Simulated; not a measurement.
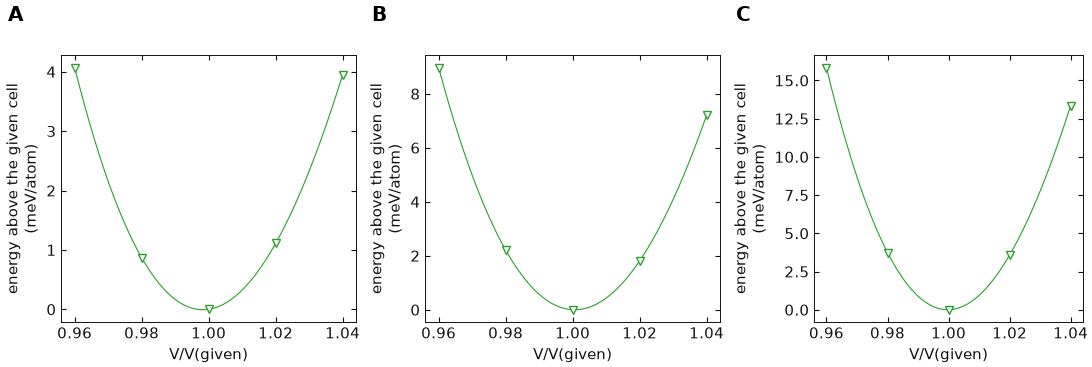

Each panel shows the energy above the given cell against V/V(given) for one of these solids: HgF, I4/mmm (No. 139), 17.0 Å³/atom; HgSe, F-43m (No. 216), 27.9 Å³/atom; TeRh, P6_3/mmc (No. 194), 19.1 Å³/atom.

Method: plane-wave density functional theory, PAW datasets, Gaussian smearing 0.05 eV: equation of state, the given zero-pressure cell scaled in volume with shape and atoms relaxed (as far as symmetry leaves them free). Level: LDA, no spin polarisation. The state reached is without moments.

**Which panel belongs to which solid?**

A is HgF (energy above the given cell from 0.00 meV/atom to 4.07 meV/atom); B is HgSe (energy above the given cell from 0.00 meV/atom to 8.97 meV/atom); C is TeRh (energy above the given cell from 0.00 meV/atom to 15.84 meV/atom).

For HgF, limits of the calculation: no spin-orbit coupling, which matters for these elements.

For HgSe, limits of the calculation: no spin-orbit coupling, which matters for these elements.

For TeRh, limits of the calculation: no spin-orbit coupling, which matters for these elements.

Wall time of the runs, where recorded: LDA single point (5 runs, 2 atoms), 0.66 to 0.69 s each on 4 threads of Arm Neoverse V1; LDA fixed-volume relaxation (10 runs, 4 atoms), 2.5 to 13 s each on 4 threads of Arm Neoverse V2. Each time covers all that its run computed. The hosts were shared with other jobs. The program was a development build.
